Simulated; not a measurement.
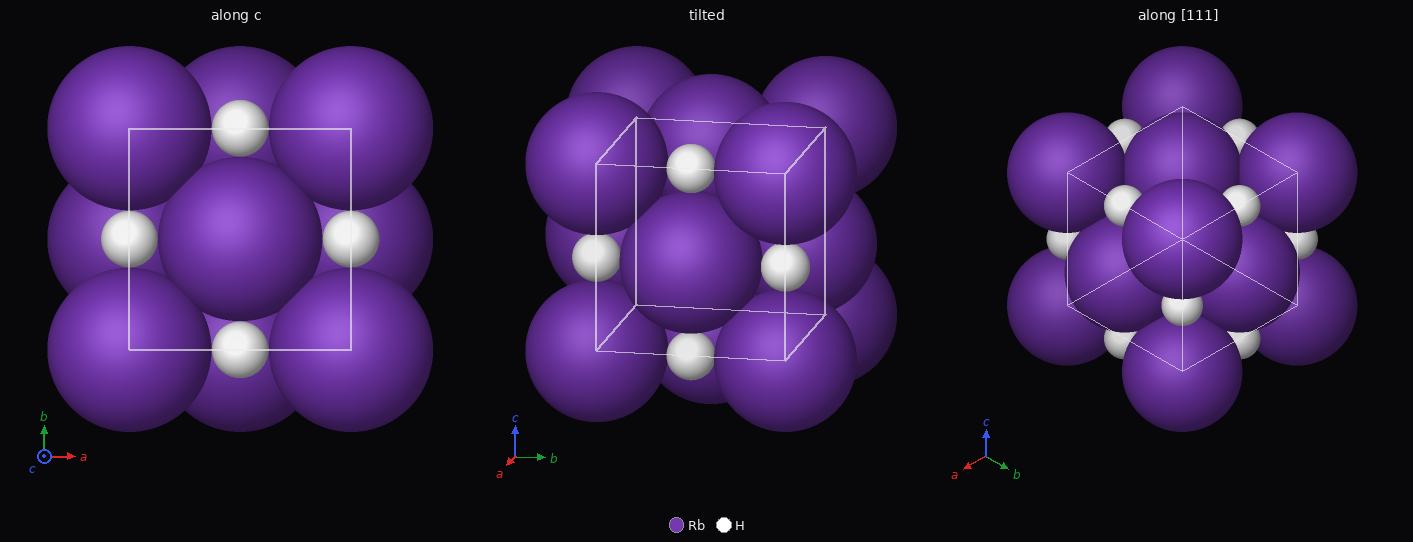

A space-filling picture of a crystal structure, seen along the c axis, slightly off an axis and along [111]. The frame is the conventional unit cell; atoms at its boundary are shown with their periodic copies. Cell: a = 5.936 Å, b = 5.936 Å, c = 5.936 Å, α = 90.00°, β = 90.00°, γ = 90.00°.

Notes on the structure:

- Its composition is RbH.
- Its lattice is face-centred cubic, its space group Fm-3m (No. 225).
- The structure is of the kind named rock salt (NaCl type).
- Atoms per cell: 8 (4 Rb, 4 H).
- Rb is coordinated by six H in an octahedral arrangement at about 3.0 Å. Each H has six Rb in an octahedral arrangement at about 3.0 Å.

The structure comes from a structure as deposited in the Crystallography Open Database. The structure drawn was relaxed with the program, DFT PBE+D3(BJ), scalar-relativistic, plane waves, PAW.

The PBE+D3(BJ) cell relaxation behind this (2 atoms in its input) needed 2.4 s of wall time on one thread (processor not recorded). The program was a development build.
